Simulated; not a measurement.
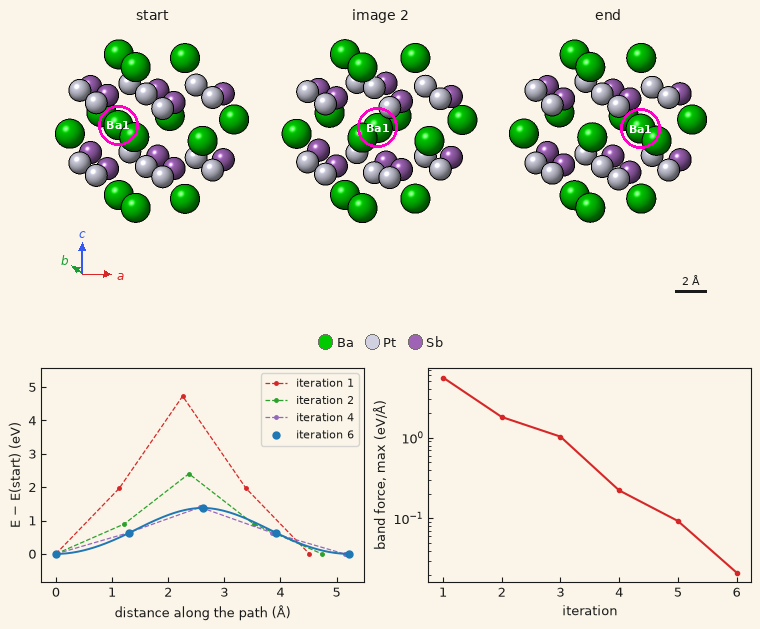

NEB run on a defect cell of composition Ba7Sb8Pt8 (23 atoms in the cell). Images are numbered from 0 (start) to 4 (end). The plot follows the band through its iterations. Style: spheres-only. Shown: the atoms within 6.5 Å of the middle of the path, slightly off an axis. The moving atom is ringed, with any periodic copies.

The calculation used DFT PBEsol, scalar-relativistic, plane waves, PAW. Run with plane-wave cutoff 420 eV; k-point mesh 2 × 2 × 2; Gaussian smearing 0.05 eV; 3 movable images; climbing image.

Judge this run.

The run is converged, with reservations. The band converged in 6 iterations. The largest component of the band force went from 5.6 to 0.021 eV/Å. The climbing image converged on the top of the path. Its curvatures weren't checked. The first iteration put the highest image at 4.73 eV. The barrier is about 1.38 eV in both directions, with image 2 at the top; the ends have the same energy.

The run behind this (23 atoms in its input) took 8.5 min (wall time) on 8 threads (processor not recorded). The command was `dft run input.yaml --threads 8 --pin off --max-ram 12288MiB --backend cpu --events-out ev --progress --plain --runs-dir out`. The program was a development build.
